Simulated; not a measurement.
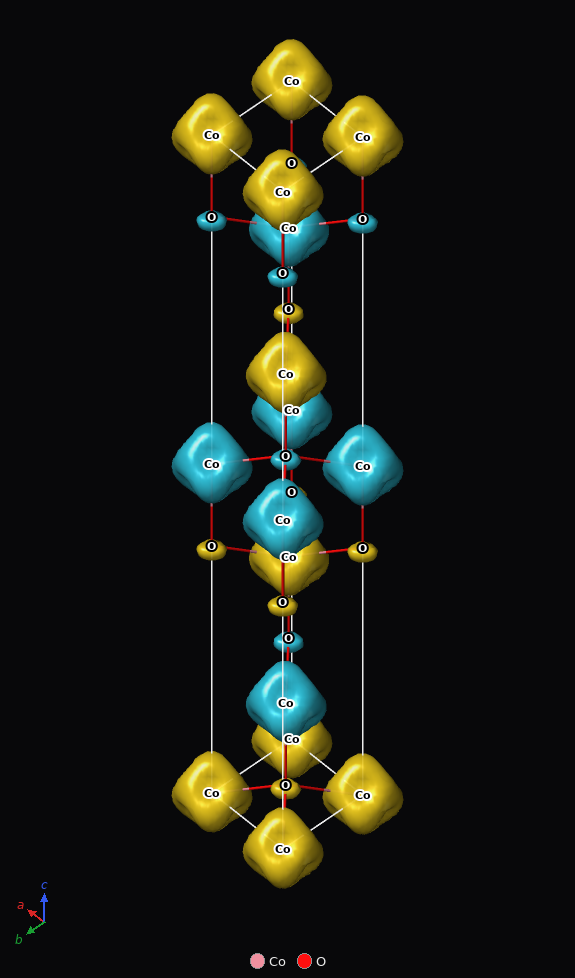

*CoO. Isosurfaces of the spin density at +0.2 (yellow) and −0.2 e/Å³ (cyan), seen at an oblique angle. Sticks mark near contacts.*

Space group R3m; a cell that goes back to a database of computed crystals (as listed there, or changed since), not necessarily the ambient phase; the program warned that a starting moment wasn't kept; spin-polarised.

The calculation used an electronic-structure code, DFT r2SCAN, scalar-relativistic, plane waves, PAW.

Core electrons are frozen (PAW), and the valence fields are smoothed inside the atomic spheres.

```yaml
crystal:
  lattice:
    - [3.20444, 0.00000, 0.00000]
    - [-1.60222, 2.77513, 0.00000]
    - [0.00000, 0.00000, 15.39883]
  atoms:
    - { symbol: Co, position: [0.66667, 0.33333, 0.33282] }
    - { symbol: Co, position: [0.33333, 0.66667, 0.66615] }
    - { symbol: Co, position: [0.00000, 0.00000, 0.99949] }
    - { symbol: Co, position: [0.33333, 0.66667, 0.16616] }
    - { symbol: Co, position: [0.00000, 0.00000, 0.49949] }
    - { symbol: Co, position: [0.66667, 0.33333, 0.83282] }
    - { symbol: O, position: [0.33333, 0.66667, 0.04216] }
    - { symbol: O, position: [0.00000, 0.00000, 0.37550] }
    - { symbol: O, position: [0.66667, 0.33333, 0.70883] }
    - { symbol: O, position: [0.66667, 0.33333, 0.20886] }
    - { symbol: O, position: [0.33333, 0.66667, 0.54219] }
    - { symbol: O, position: [0.00000, 0.00000, 0.87553] }
```

### Describe the spin distribution.

The largest spin moments sit on Co: +2.3 μB (×3) and −2.3 μB (×3) in one cell of 12 atoms, with smaller moments on other sites: O (±0.12 μB): antiferromagnetic in this solution, which needn't be the ground state, with some nearest magnetic neighbours parallel and some opposed. The cell of the calculation (4 atoms) carries 0.0 μB of net spin moment.

A run of the r2SCAN single point behind this (4 atoms in its input) took 9.4 min of wall time on one thread of Intel Xeon at 2.5 GHz (Skylake/Cascade Lake), with a peak memory of 1.1 GiB. The command was `dft run input.yaml --threads 1 --pin off --max-ram 2560MiB --backend cpu --events-out ev --progress --plain --runs-dir out`. The host was shared with other jobs. The program was a development build.
